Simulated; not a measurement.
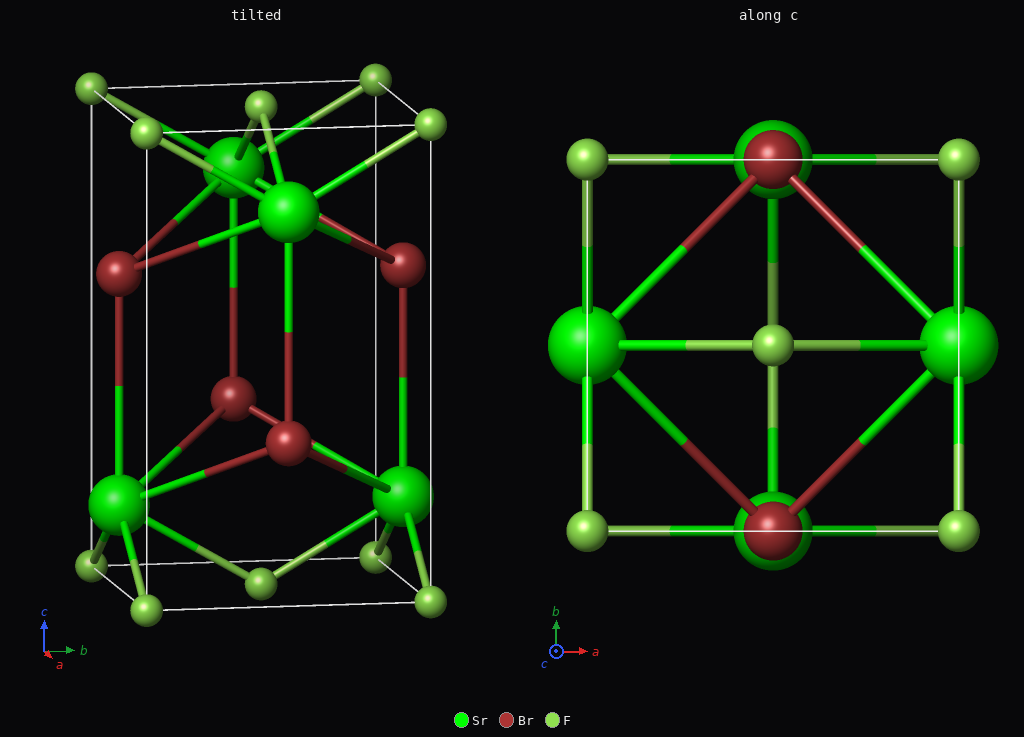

The crystal in a ball-and-stick representation, seen slightly off an axis and along the c axis. The wireframe shows the conventional unit cell.

SrBrF, PbFCl type, space group P4/nmm (No. 129), a = 4.434 Å, b = 4.434 Å, c = 7.407 Å, α = 90.00°, β = 90.00°, γ = 90.00°. The model was built from a structure listed in the Materials Project. The cell was then strained or its atoms displaced on purpose. It was the input of a calculation with the program.

This one geometry was computed with an electronic-structure code (DFT, plane waves, PAW) at three levels of theory: PBE, r2SCAN and HSE06. It was relaxed with r2SCAN and then strained.

How does the band gap change with the level of theory?

PBE: a gap of 4.64 eV, direct; r2SCAN: a gap of 5.44 eV, direct; HSE06: a gap of 5.89 eV, direct.

Collect the results in a table.

| level | cutoff (eV) | k-mesh of the run's cell | gap (eV) | pressure (GPa) |
| --- | --- | --- | --- | --- |
| PBE | 420 | 6×6×4 | 4.64 | -2.3 |
| r2SCAN | 500 | 6×6×4 | 5.44 | -3.7 |
| HSE06 | 420 | 4×4×2 | 5.89 | -3.1 |

Gaps are taken on the k-mesh, the band path or extra points of each run.

Wall-clock times with 6 atoms in the input: PBE single point, 3 s; r2SCAN single point, 7.9 s; HSE06 single point, 42 s. They ran on 4 threads of Arm Neoverse V1. Each time covers all that its run computed. The hosts were shared, so the times are rough. The program was a development build.
